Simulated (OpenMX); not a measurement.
## Energy of Re along an even scaling of the cell

System: Re (4 atoms in the cell).
Method: Kohn-Sham DFT of a periodic cell, LDA, OpenMX 2013 LDA set, no spin polarisation (OpenMX 3.8.5).

The 6 runs differ only in the geometry, by an even scaling of the cell at fixed fractional positions. The structure derives from a Materials Project entry.

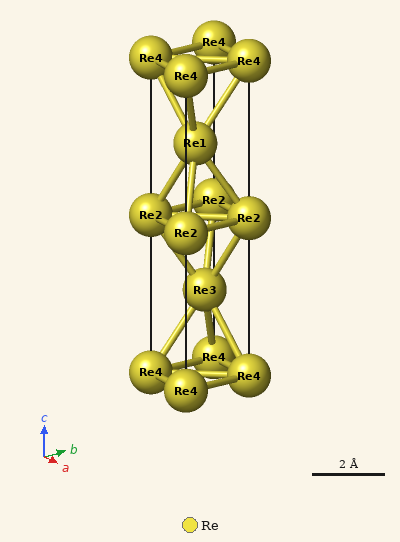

Figure 1. The structure of run 4 (ball-and-stick view of the cell of the calculation, seen slightly off an axis; atoms are numbered from 1 in the order of the input). An atom can appear more than once, as a periodic image.

**Input of run 4**
```
System.CurrrentDirectory             ./
System.Name                          Re
DATA.PATH                            ./DFT_DATA13
level.of.stdout                      1
level.of.fileout                     0
Species.Number                       1
<Definition.of.Atomic.Species
  Re  Re7.0-s3p2d2f1         Re_CA13
Definition.of.Atomic.Species>

Atoms.Number                         4
Atoms.SpeciesAndCoordinates.Unit     FRAC
<Atoms.SpeciesAndCoordinates
    1  Re    0.6666666667    0.3333333333    0.7500000000   7.500  7.500
    2  Re    0.0000000000    0.0000000000    0.5000000000   7.500  7.500
    3  Re    0.3333333333    0.6666666667    0.2500000000   7.500  7.500
    4  Re    0.0000000000    0.0000000000    0.0000000000   7.500  7.500
Atoms.SpeciesAndCoordinates>

Atoms.UnitVectors.Unit               Ang
<Atoms.UnitVectors
     2.7663873939    0.0000000000    0.0000000000
    -1.3831936969    2.3957617598    0.0000000000
     0.0000000000    0.0000000000    8.9388451600
Atoms.UnitVectors>

scf.XcType                           LDA
scf.SpinPolarization                 off
scf.ElectronicTemperature            580.226
scf.energycutoff                     400.0
scf.maxIter                          100
scf.EigenvalueSolver                 band
scf.Kgrid                            11 11 3
scf.Mixing.Type                      rmm-diisk
scf.Init.Mixing.Weight               0.05
scf.Min.Mixing.Weight                0.001
scf.Max.Mixing.Weight                0.3
scf.Mixing.History                   25
scf.Mixing.StartPulay                8
scf.criterion                        1.0e-8
scf.stress.tensor                    on
MD.Type                              nomd
Band.dispersion                      on
Band.Nkpath                          9
<Band.kpath
   19   0.000000  0.000000  0.000000    0.500000  0.000000  0.000000  G M
   11   0.500000  0.000000  0.000000    0.333333  0.333333  0.000000  M K
   22   0.333333  0.333333  0.000000    0.000000  0.000000  0.000000  K G
    5   0.000000  0.000000  0.000000    0.000000  0.000000  0.500000  G A
   19   0.000000  0.000000  0.500000    0.500000  0.000000  0.500000  A L
   11   0.500000  0.000000  0.500000    0.333333  0.333333  0.500000  L H
   22   0.333333  0.333333  0.500000    0.000000  0.000000  0.500000  H A
    5   0.500000  0.000000  0.500000    0.500000  0.000000  0.000000  L M
    5   0.333333  0.333333  0.000000    0.333333  0.333333  0.500000  K H
Band.kpath>
```

Command:
```bash
openmx Re.dat -nt 1 > Re.std
```

Lattice vectors (Å) and fractional positions of run 4:
```
   2.766387    0.000000    0.000000
  -1.383194    2.395762    0.000000
   0.000000    0.000000    8.938845
Re  0.666667  0.333333  0.750000
Re  0.000000  0.000000  0.500000
Re  0.333333  0.666667  0.250000
Re  0.000000  0.000000  0.000000
```

Run 5 has the same physical settings and fractional positions; its lattice vectors (Å) are:
```
   2.784708    0.000000    0.000000
  -1.392354    2.411628    0.000000
   0.000000    0.000000    8.998045
```

**Results, with one run withheld**

| run | volume per atom (Å³) | free energy per atom, from the lowest run given (meV) |
| --- | --- | --- |
| 1 | 13.922 | 14.51 |
| 2 | 14.218 | 0.00 |
| 3 | 14.515 | 2.10 |
| 4 | 14.811 | 19.02 |
| 5 | 15.107 | ? |
| 6 | 15.403 | 91.24 |

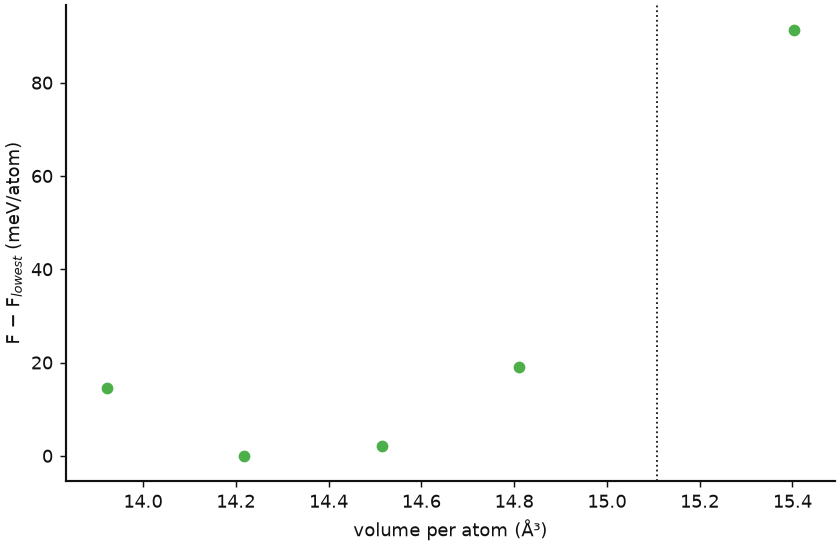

Figure 2. Free energy per atom of the runs given; the dotted line marks run 5.

Estimate the energy of run 5 from the others.

A cubic polynomial in V^(−2/3) (the Birch–Murnaghan form), fitted to the 5 runs given, misses them by under 0.01 meV per atom. With x = V^(−2/3) − 0.16772 Å⁻², it reads F = 3.7027 − 5261.6 x + 1.4475e+06 x² + 1.7205e+06 x³ (meV per atom). At run 5 it gives 49.20 meV per atom, and the run itself gives 49.27. The fit has its minimum at 14.326 Å³ per atom, where V d²F/dV² gives 416 GPa. Cell shape and fractional positions are held, so this is the stiffness under even scaling; the relaxed bulk modulus wasn't computed.

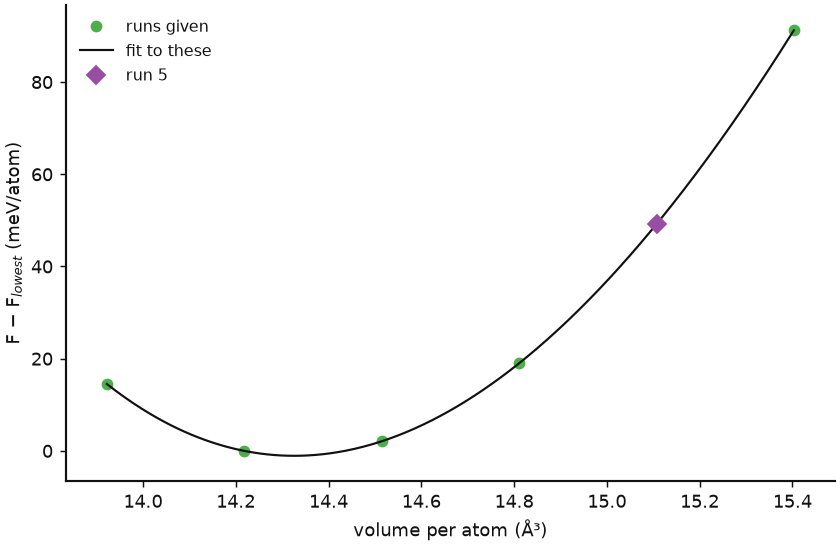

Figure 3. The fit and the withheld run.

**Some lines of the output (run 5)**
```
[...]
  Cell_Volume =    407.788260454592 (Bohr^3)
        Total energy (Hartree) at MD = 1
   kloop=0
   kloop=1
   kloop=181
```

Notes: Spin–orbit coupling is left out, which matters for Re. With a small basis of atomic orbitals these values can differ much from converged plane-wave results.

Wall times with 4 atoms in the input: LDA single point (5 runs), 12 to 14 min each; LDA band structure, 16 min. They ran on one thread of Intel Xeon Platinum 8488C (Sapphire Rapids). The times give a sense of scale, and aren't a controlled comparison. The hosts were shared, so the times are rough.
